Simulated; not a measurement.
## Geometry relaxation of W (part 4 of 4)

W (slab, 17 atoms in the cell); DFT PBE+D3(BJ), scalar-relativistic, plane waves, PAW, spin-polarised; cutoff 420 eV, 6×6×1 k-mesh, Gaussian smearing of 0.1 eV, collinear spins. The structure derives from an entry of the Crystallography Open Database. The input holds or restrains some coordinates.

Geometry of the input (Å; fractional positions):
```
5.4724  0.0000  0.0000
-1.8241  5.1594  0.0000
0.0000  0.0000  25.7023
W  0.2500  0.2500  0.3307
W  0.2500  0.7500  0.3307
W  0.7500  0.2500  0.3307
W  0.7500  0.7500  0.3307
W  0.5000  0.5000  0.4176
W  0.5000  0.0000  0.4176
W  -0.0000  0.5000  0.4176
W  0.0000  0.0000  0.4176
W  0.7500  0.7500  0.5050
W  0.7500  0.2500  0.5050
W  0.2500  0.7500  0.5050
W  0.2500  0.2500  0.5050
W  0.0000  0.0000  0.5896
W  -0.0000  0.5000  0.5896
W  0.5000  0.0000  0.5896
W  0.5000  0.5000  0.5896
W  -0.0000  0.7500  0.7040
```

**Trajectory as extended XYZ, continued**
```
17
Lattice="5.4724 0.0000 0.0000 -1.8241 5.1594 0.0000 0.0000 0.0000 25.7023" Properties=species:S:1:pos:R:3:forces:R:3 step=9 energy=-176536.78076
W     0.9121    1.2899    8.5000   -0.0199  -0.0246   0.5449
W     0.0000    3.8696    8.5000   -0.0164  -0.0859   0.4663
W     3.6483    1.2899    8.5000    0.0199   0.0246   0.5449
W     2.7362    3.8696    8.5000    0.0164   0.0859   0.4663
W     1.8241    2.5797   10.7341   -0.0930   0.1065  -0.4524
W     2.7362    0.0000   10.7341    0.0930  -0.1065  -0.4524
W    -0.9121    2.5797   10.7341   -0.0621  -0.0183  -0.5545
W     0.0000    0.0000   10.7341    0.0621   0.0183  -0.5545
W     2.7345    3.8495   12.9878    0.0060   0.0108   0.0070
W     3.6346    1.2612   12.9519   -0.0043   0.0081  -0.0018
W     0.0017    3.8896   12.9878   -0.0060  -0.0108   0.0070
W     0.9257    1.3185   12.9519    0.0043  -0.0081  -0.0018
W     0.0148    0.0457   15.1506   -0.0013  -0.0008  -0.0035
W    -0.9268    2.5340   15.1506    0.0013   0.0008  -0.0035
W     2.7107   -0.0226   15.2571    0.0018  -0.0051  -0.0010
W     1.8496    2.6023   15.2571   -0.0018   0.0051  -0.0010
W    -1.3681    3.8696   17.0977    0.0000   0.0000  -0.0102
```

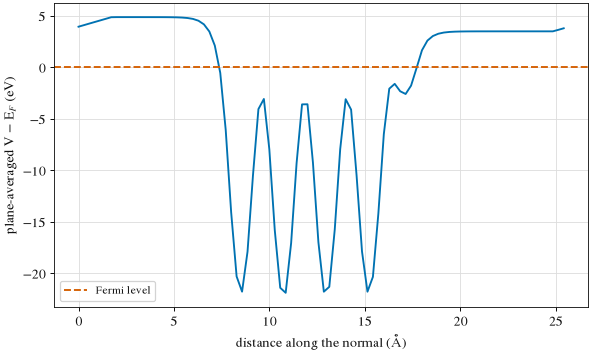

*Plane average of the electrostatic potential energy of an electron across the cell, from the Fermi level.*

The vacuum level lies 3.51 eV above the Fermi level on the upper side and 4.89 eV on the lower.

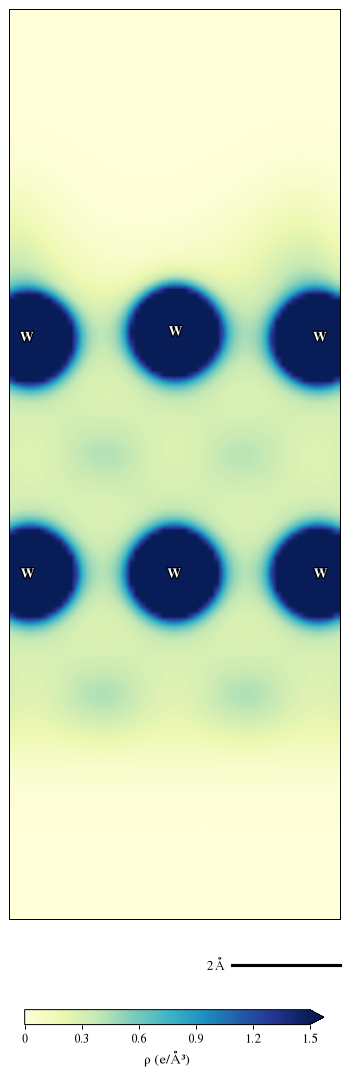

*Valence pseudo-density on the (010) plane of the calculation cell, a cut from vacuum to vacuum.*

W–W (2.70 Å): ρ is about 0.45 e/Å³ halfway. W–W (2.74 Å): ρ is about 0.42 e/Å³ halfway. The density dies away to nearly zero in the vacuum. In a PAW calculation such maps are meaningful between the atoms, not at the nuclei.

**Key numbers**

```csv
quantity,value
outcome,converged under the restraints of the input
electrons treated,238
free energy,−176536.7808 eV
"work function, top face",3.51 eV
"work function, bottom face",4.89 eV
Fermi energy,5.828 eV
gap on the k-point mesh,none (metallic)
net moment of the cell,0.00 μB
integrated absolute moment,0.00 μB
final volume,725.69 Å³
work function (upper face),3.51 eV
"largest force (length of the vector) at the end, held atoms and coordinates included",0.558 eV/Å
hardware,"4 threads of Intel Xeon @ 2.90GHz (Ice Lake), 192 GiB of memory available, shared host"
wall time,35 min (CPU time 2.1 h)
peak memory,4.2 GiB
```

**Remarks**

The electronic state found may not be the lowest one. Notes on the run: starting moments were lost or changed; the exchange-correlation potential is rough where the density is thin. Spin–orbit coupling is left out, which matters for W.
